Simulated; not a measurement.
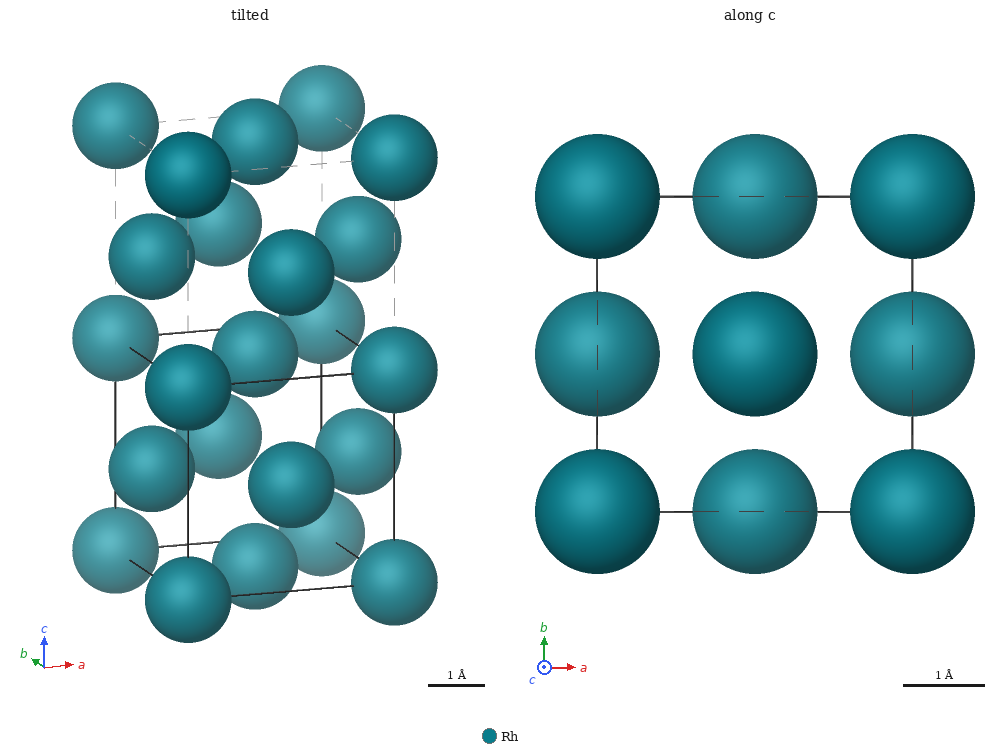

Shown here is a spheres-only view of the crystal, taken slightly off an axis and along the c axis. Shown are 1×1×2 repeats of the conventional unit cell, one of them outlined in solid lines. Cell: a = 3.917 Å, b = 3.917 Å, c = 3.917 Å, α = 90.00°, β = 90.00°, γ = 90.00°.

- The element is rhodium.
- The lattice is face-centred cubic and the space group Fm-3m (No. 225).
- In terms of structure types, this is face-centred cubic (Cu type).
- The cell holds four atoms.
- Rh is linked to twelve Rh in a cuboctahedral arrangement at about 2.8 Å.

Provenance: a structure as deposited in the Crystallography Open Database. The cell was then strained or its atoms displaced on purpose. It went into a calculation with the program.

At this level of theory the run's own cell isn't at rest (stretched, at -14 GPa), so its distances can differ from those at equilibrium, the more so the softer the solid.

Timing: the PBE single point behind this took 7.5 s of wall time on one thread of Intel Xeon at 2.5 GHz (Skylake/Cascade Lake), with a peak memory of 0.36 GiB. The host was shared, and the program was a development build.
